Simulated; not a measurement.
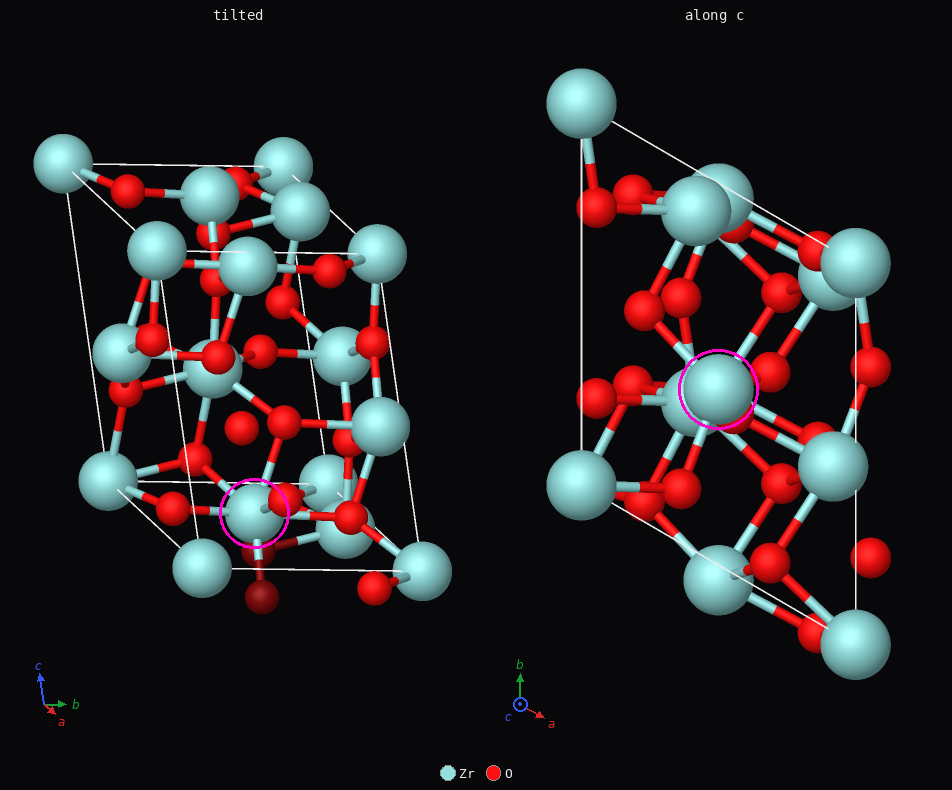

View slightly off an axis and along the c axis, drawn as a ball-and-stick model. Lines trace the edges of the cell (the run's own, in a reduced setting). The neighbours of the ringed atom that lie outside the box are added in fainter colours.

The box has a = 6.791 Å, b = 7.319 Å, c = 7.319 Å, α = 90.59°, β = 116.46°, γ = 116.46°.

Sticks mark O–Zr up to 2.66 Å (cut-off distances).

The composition is Zr₇O₁₆.

> Describe the bonded network.

The bonds build a three-dimensional framework.

> Which atom does the ring mark, and what are its neighbours?

It is a zirconium atom, bonded to seven O at about 2.1 to 2.3 Å.

The model was built from a structure as deposited in the Crystallography Open Database, repeated into a supercell with a point defect put in. Earlier steps of the study may have refined or changed the cell and positions. It was the input of a calculation with the program.

At this level of theory the cell isn't at rest (stretched, at -5 GPa and force components up to 2.1 eV/Å), so its distances can differ from those at equilibrium, the more so the softer the solid.

Timing: the run behind this (23 atoms in its input) took 4.3 min of wall time on one thread of AMD EPYC 7R43 (Zen 3). Command: `dft run input.yaml --threads 1 --pin off --max-ram 3072MiB --backend cpu --events-out ev --progress --plain --runs-dir out`. The host was shared, so the time is rough. The program was a development build.
